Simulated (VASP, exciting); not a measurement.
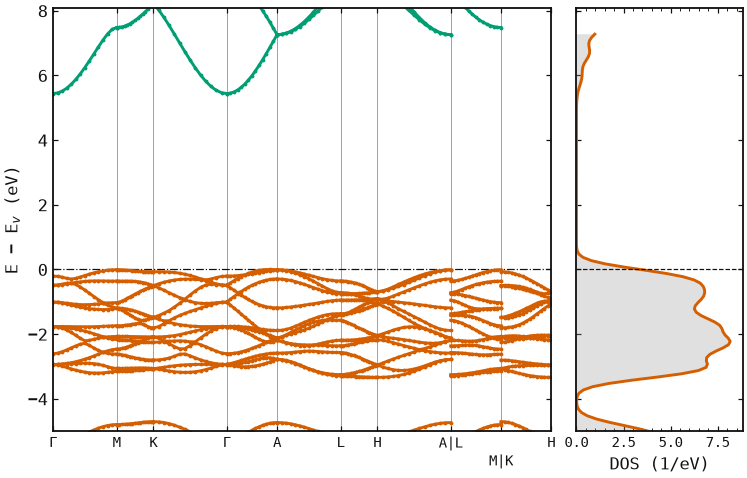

Band structure and density of states. Energies are counted from the top of the valence band. The DOS curve is built from the levels of the k mesh with Gaussians 0.55 eV wide, which also blur the band edges; ripples of that width can come from the mesh.

**Which system does the plot belong to?**
A. Si, space group P6/mmm, 2 atoms in the cell (a = 4.121 Å, c = 2.655 Å (hexagonal axes)); r2SCAN50
B. rocksalt NbC, space group Fm-3m, 2 atoms in the primitive cell (cubic a = 4.469 Å); LDA+SOC
C. SiO2, space group P6_422, 9 atoms in the cell (a = 5.061 Å, c = 5.541 Å (hexagonal axes)); LDA
D. simple cubic Au, space group Pm-3m, 1 atom in the cell (cubic a = 2.748 Å); BLYP

C. The bands leave a gap. The gap along this path is 5.44 eV and indirect, from the valence-band top between Γ and A to the conduction-band bottom at Γ; the smallest direct gap is 5.64 eV, at Γ. At M the top valence band lies only 0.01 eV lower. The direct gaps are 7.49 eV at M, 5.64 eV at Γ and 7.27 eV at A. A hexagonal (primitive) lattice: the path Γ–M–K–Γ–A–L–H–A|L–M|K–H runs through the special points of its Brillouin zone.

Level of theory: LDA, VASP PAW LDA potentials, release 64 (Si, O), no spin polarisation, no spin-orbit coupling, 6×6×6 k mesh, 520 eV cutoff, Gaussian smearing of 0.02 eV; code VASP 6.6.1.

LDA, GGA and most meta-GGA functionals understate gaps. The usual form of SiO2 is α-quartz.
